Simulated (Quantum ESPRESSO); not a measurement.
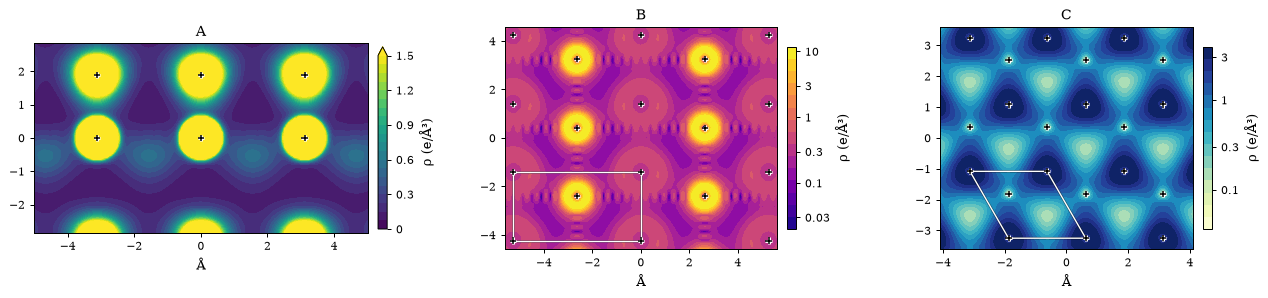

The valence charge density (pseudo) of 3 systems, each on a plane through atoms (crosses mark nuclei in the plane).

Computed with Quantum ESPRESSO 7.5, Kohn-Sham DFT of a periodic cell, HSE06, SG15 PBE 1.2.

System 1: GaAs, the (100) plane of the conventional cell. Space group Pmm2; a structure from a database of computed crystals, not necessarily the ambient phase.

```
As Ga
1.0
     2.67506    0.00000    0.00000
     0.00000    5.26948    0.00000
     0.00000    0.00000    2.82210
As Ga
1 1
Direct
  0.00000 0.00000 0.00061
  0.00000 0.50000 0.64939
```

System 2: AlN, the (100) plane of the conventional cell. Space group P6₃mc.

```
CELL_PARAMETERS angstrom
3.11300 0.00000 0.00000
-1.55650 2.69594 0.00000
0.00000 0.00000 4.98100
ATOMIC_POSITIONS crystal
Al 0.66667 0.33333 0.50000
Al 0.33333 0.66667 0.00000
N 0.66667 0.33333 0.88000
N 0.33333 0.66667 0.38000
```

System 3: BN, the (001) plane of the conventional cell. Space group R3m; a structure from a database of computed crystals, not necessarily the ambient phase.

```xyz
6
Lattice="2.5022 0.0000 0.0000 -1.2511 2.1670 0.0000 0.0000 0.0000 10.1188" Properties=species:S:1:pos:R:3 pbc="T T T"
N     1.2511    0.7223    0.0058
N     0.0000    1.4447    3.3787
N     0.0000    0.0000    6.7517
B     0.0000    0.0000    0.0033
B     1.2511    0.7223    3.3762
B     0.0000    1.4447    6.7492
```

**Match each panel to its system.**

Panel A is system 2, AlN: the plane holds Al and N. Al–N (1.89 Å): the density is about 0.72 e/Å³ at the midpoint. Panel B is system 1, GaAs: the plane holds As and Ga. Ga–As (2.82 Å): ρ at the midpoint is about 0.25 e/Å³. Panel C is system 3, BN: the plane holds N and B. B–N (1.44 Å): ρ at the midpoint is about 1.8 e/Å³.

Time and hardware: 3 timed runs behind this (HSE06 single point; inputs of 2 to 4 atoms) took 4.5 to 15 min of wall time each, on 2 MPI ranks of Arm Neoverse V1. The hosts were shared with other jobs.
